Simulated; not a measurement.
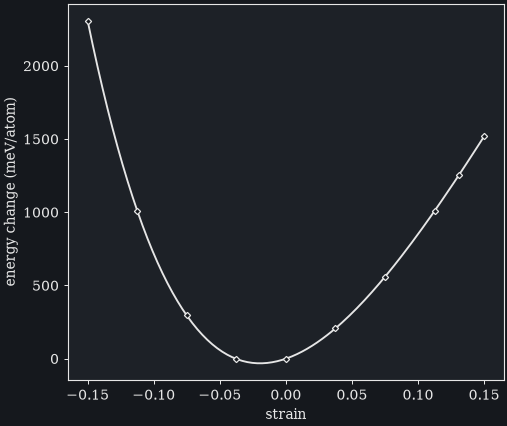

The figure shows the energy change against strain.

How it was computed, with an electronic-structure code: homogeneous strain of a crystal along one Voigt pattern with engineering shear, fractional coordinates fixed, by plane-wave density functional theory with PAW datasets, free energies less that of the undisturbed cell; scalar-relativistic. Level: r2SCAN, no spin polarisation.

For which of these solids was it computed?
A. MgRh, Pm-3m (No. 221), 14.9 Å³/atom, strain pattern [0, 0, 0, 0, 0, 1]
B. Os, Fm-3m (No. 225), 14.7 Å³/atom, strain pattern [1, 1, 0, 0, 0, 0]
C. MgTl, Pm-3m (No. 221), 24.0 Å³/atom, strain pattern [0, 0, 0, 0, 1, 0]

Answer. B, Os: energy change from −2 meV/atom to 2308 meV/atom. The others give: MgTl, energy change from 0.00 meV/atom to 0.19 meV/atom; MgRh, energy change from 0.00 meV/atom to 5.68 meV/atom.

For MgRh, limits of the calculation: reference crystal is not relaxed.

For MgTl, limits of the calculation: reference crystal is not relaxed.

For Os, limits of the calculation: reference crystal is not relaxed.

Time and hardware: 25 of the runs behind this (r2SCAN single point) took 8.1 to 64 s of wall time each (median 41 s), on one thread of Arm Neoverse V1. Launch command: `dft run input.yaml --threads 1 --pin off --max-ram 2560MiB --backend cpu --events-out ev --progress --plain --runs-dir out`. The hosts were shared, and the program was a development build.
